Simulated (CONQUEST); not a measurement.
Run report: Al2Ru, single-point calculation at one volume of an equation of state

System: Al2Ru (I4/mmm, 6 atoms in the cell).
Method: Kohn-Sham DFT of a periodic cell, PBE, PseudoDojo NC PBE, no spin polarisation (CONQUEST 1.3).

The structure derives from a Materials Project entry. It belongs to a series of runs on one base structure; here: volume scaled by 0.96.

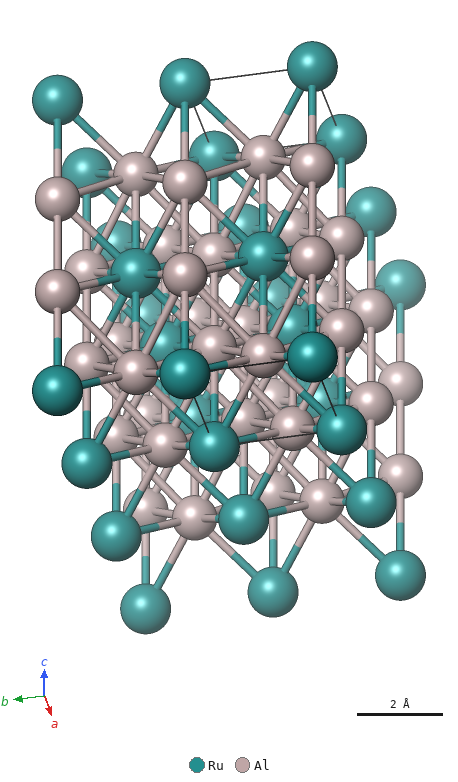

**Figure 1.** The input geometry (ball-and-stick view of the cell of the calculation, repeated 3 × 2 × 1, seen at an oblique angle).

**Input file**
```
IO.Title Al2Ru
IO.Coordinates coords.dat
IO.FractionalAtomicCoords T
IO.Iprint 2
IO.Iprint_init 1
General.NumberOfSpecies 2
General.PseudopotentialType hamann
AtomMove.TypeOfRun static
AtomMove.FullStress T
Grid.PointsAlongX 32
Grid.PointsAlongY 32
Grid.PointsAlongZ 80
DM.SolutionMethod diagon
Diag.MPMesh T
Diag.GammaCentred T
Diag.MPMeshX 9
Diag.MPMeshY 9
Diag.MPMeshZ 3
Diag.kT 0.00183747
minE.SCTolerance 1e-6
SC.MaxIters 100
IO.AtomChargeOutput T
%block ChemicalSpeciesLabel
1 101.070 Ru
2 26.980 Al
%endblock
```

Hardware: 1 thread of AMD EPYC (Zen 5), 16 GiB of memory available, shared host.

Run as:
```bash
OMP_NUM_THREADS=1 Conquest
```

**Log**
```
Simulation cell dimensions:     5.8178 a0 x     5.8178 a0 x    15.7405 a0

      Atomic coordinates (a0)
         Atom         X         Y         Z  Species
            1    0.0000    0.0000    0.0000        1
            2    2.9089    2.9089    7.8702        1
            3    0.0000    0.0000    5.3643        2
            4    2.9089    2.9089   13.2345        2
            5    0.0000    0.0000   10.3761        2
            6    2.9089    2.9089    2.5059        2

         Monkhorst-Pack mesh:   9 x   9 x   3 gamma-centred
        This calculation includes non-local pseudopotentials,
         with a maximum core radius of      8.23709393

    Job title: Al2Ru
    Job to be run: static calculation

    Ground state search:
      Support functions represented with PAO basis
      1:1 PAO to SF mapping
      Non-spin-polarised electrons
      Solving for the K matrix using diagonalisation
      Using Fermi-Dirac smearing

    Integration grid size:     32 x   32 x   80

    Integration grid spacing:  0.182 a0 x 0.182 a0 x 0.197 a0

    Number of species:  2
    --------------------------------------------------------
    |   #  mass (au)  Charge (e)  SF Rad (a0)  NSF  Label  |
    --------------------------------------------------------
    |   1    101.070      16.000        8.264   19  Ru     |
    |   2     26.980       3.000        8.460   13  Al     |
    --------------------------------------------------------
          SCF tolerance:                 0.00000100
          SCF iterations:               100

    The functional used will be GGA PBE96

           radial cut-off to be used is taken to be max PAO cut-off radius for this species:    7.927485

           greatest ang. mom. for making density from PAOs:  2

           radial cut-off to be used is taken to be max PAO cut-off radius for this species:    8.237094

           greatest ang. mom. for making density from PAOs:  2
    Minimum blocs/proc is     1280. Maximum blocs/proc is     1280
    set_atom_dens: In set_atomic_density, electrons :      44.000000000000
 matrix_size & matrix_size_padH =           90          90

    Screened ion int: energy:    -162.512338226843 Ha

    new_SC_potl: Starting.  Tolerance:  0.10000E-05

    PulayMixSC: Starting Pulay mixing, A_up =  0.500 A_dn =  0.500
    PulayMixSC: Spin non-polarised calculation.
          Harris-Foulkes Energy            :      -211.590354789557921 Ha
          GroundState Energy (E-(1/2)TS)   :      -211.590355714979466 Ha
          Free Energy (E-TS)               :      -211.590356640401012 Ha
          DFT Total Energy                 :      -211.371279846622770 Ha
          Total number of electrons        :        43.999999999997236
    PulayMixSC: Pulay iteration     1 residual:              0.51931E-02
          Harris-Foulkes Energy            :      -211.629010618878169 Ha
          GroundState Energy (E-(1/2)TS)   :      -211.629555059037273 Ha
          Free Energy (E-TS)               :      -211.630099499196376 Ha
          DFT Total Energy                 :      -211.052326496412661 Ha
          Total number of electrons        :        44.000039580603740
    PulayMixSC: Pulay iteration     2 residual:              0.57228E-02
          Harris-Foulkes Energy            :      -211.545659215890538 Ha
          GroundState Energy (E-(1/2)TS)   :      -211.545669001140112 Ha
          Free Energy (E-TS)               :      -211.545678786389686 Ha
          DFT Total Energy                 :      -211.482786479364876 Ha
          Total number of electrons        :        44.000054430668456
    PulayMixSC: Pulay iteration     3 residual:              0.24342E-02
          Harris-Foulkes Energy            :      -211.531967728796076 Ha
          GroundState Energy (E-(1/2)TS)   :      -211.532041422217077 Ha
          Free Energy (E-TS)               :      -211.532115115638106 Ha
          DFT Total Energy                 :      -211.531683457906468 Ha
          Total number of electrons        :        44.000085212617996
    PulayMixSC: Pulay iteration     4 residual:              0.30668E-03
          Harris-Foulkes Energy            :      -211.531909620271676 Ha
          GroundState Energy (E-(1/2)TS)   :      -211.531982082115434 Ha
          Free Energy (E-TS)               :      -211.532054543959191 Ha
          DFT Total Energy                 :      -211.531767000390403 Ha
          Total number of electrons        :        44.000096543948864
    PulayMixSC: Pulay iteration     5 residual:              0.12282E-03
          Harris-Foulkes Energy            :      -211.531867696304573 Ha
          GroundState Energy (E-(1/2)TS)   :      -211.531939630653966 Ha
          Free Energy (E-TS)               :      -211.532011565003330 Ha
          DFT Total Energy                 :      -211.531864705056591 Ha
          Total number of electrons        :        44.000093780268287
    PulayMixSC: Pulay iteration     6 residual:              0.26035E-04
          Harris-Foulkes Energy            :      -211.531866762026681 Ha
          GroundState Energy (E-(1/2)TS)   :      -211.531938759351249 Ha
          Free Energy (E-TS)               :      -211.532010756675817 Ha
          DFT Total Energy                 :      -211.531866665183941 Ha
          Total number of electrons        :        44.000094361059269
    PulayMixSC: Pulay iteration     7 residual:              0.35160E-05
          Harris-Foulkes Energy            :      -211.531866976803315 Ha
          GroundState Energy (E-(1/2)TS)   :      -211.531938980397513 Ha
          Free Energy (E-TS)               :      -211.532010983991711 Ha
          DFT Total Energy                 :      -211.531866972876486 Ha
          Total number of electrons        :        44.000094142183663
    PulayMixSC: Pulay iteration     8 residual:              0.77173E-06
    PulayMixSC: Reached SCF tolerance of  0.77173E-06 after      8 iterations
      | Number of electrons      =        44.000094
      |* band energy as 2Tr[K.H] =       -44.707915474538439 Ha
      |  screened ion-ion energy =      -162.512338226842502 Ha
      |  Ha correction           =         1.679661302973730 Ha
      |  XC correction           =        -5.991289655404462 Ha
      | GS Energy as E-(1/2)TS   =      -211.531938980397513 Ha
      | Free Energy as E-TS      =      -211.532010983991711 Ha
      |* Harris-Foulkes energy   =      -211.531866976803315 Ha
      |* DFT total energy        =      -211.531866972876486 Ha
      |  estimated accuracy      =        -0.000000003926829 Ha

    force: Forces on atoms (Ha/a0)
    force:  Atom   X              Y              Z
    force:     1  -0.0000000000  -0.0000000000   0.0000000000
    force:     2  -0.0000000000  -0.0000000000  -0.0000000000
    force:     3   0.0000000000   0.0000000000  -0.0045631433
    force:     4   0.0000000000   0.0000000000  -0.0045631432
    force:     5  -0.0000000000  -0.0000000000   0.0045631433
    force:     6  -0.0000000000   0.0000000000   0.0045631432

    force: Maximum force :        0.00456314(Ha/a0) on atom         3 in z direction
    force: Force Residual:        0.00372579 Ha/a0
    force: Total stress:        -13.28894588     0.00000000     0.00000000 GPa
                             0.00000000   -13.28894588     0.00000000
                             0.00000000     0.00000000   -12.26362370
    force: Average pressure:     12.94717182 GPa

    force: Finished force
    get_E_and_F: Change in energy during last step of electronic optimisation: -0.21478E-06

    BIBLIOGRAPHY: Please consider citing the following references in the conquest.bib file

    CONQUEST:         Bowler2002pt, Miyazaki2004, Nakata2020
    Basis:            Bowler2019
    DM:               Bowler:2006xr
    Pseudopotentials: Hamann2013, Bowler2019
    XC functional:    Perdew1996
```

**File coords.dat**
```
    5.8178327577     0.0000000000     0.0000000000
    0.0000000000     5.8178327577     0.0000000000
    0.0000000000     0.0000000000    15.7404630539
6
  0.0000000000   0.0000000000   0.0000000000 1 T T T
  0.5000000000   0.5000000000   0.5000000000 1 T T T
  0.0000000000   0.0000000000   0.3407978100 2 T T T
  0.5000000000   0.5000000000   0.8407978100 2 T T T
  0.0000000000   0.0000000000   0.6592021900 2 T T T
  0.5000000000   0.5000000000   0.1592021900 2 T T T
```

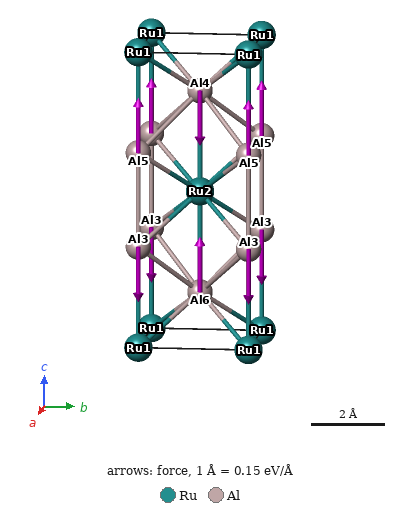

**Figure 2.** Forces on the atoms as pink arrows (ball-and-stick view of the cell of the calculation, seen at an oblique angle; atoms are numbered from 1 in the order of the input). The largest act on all 4 Al atoms (0.23 eV/Å). The geometry is not a stationary point of this energy.

**Key numbers**

| quantity | value |
| --- | --- |
| outcome | converged |
| space group (tolerance 0.01 Å) | I4/mmm (139) |
| electrons treated | 44 |
| free energy | −5756.0793 eV |
| Fermi energy | −6.842 eV |
| gap on the k-point mesh | none (metallic) |
| pressure | 12.95 GPa |
| largest force (length of the vector) | 0.235 eV/Å |
| wall time | 98 s |
| peak memory | 1.3 GiB |

**Remarks**

The cell is under a pressure of 12.9 GPa at this level, so it is not at its volume of zero pressure.
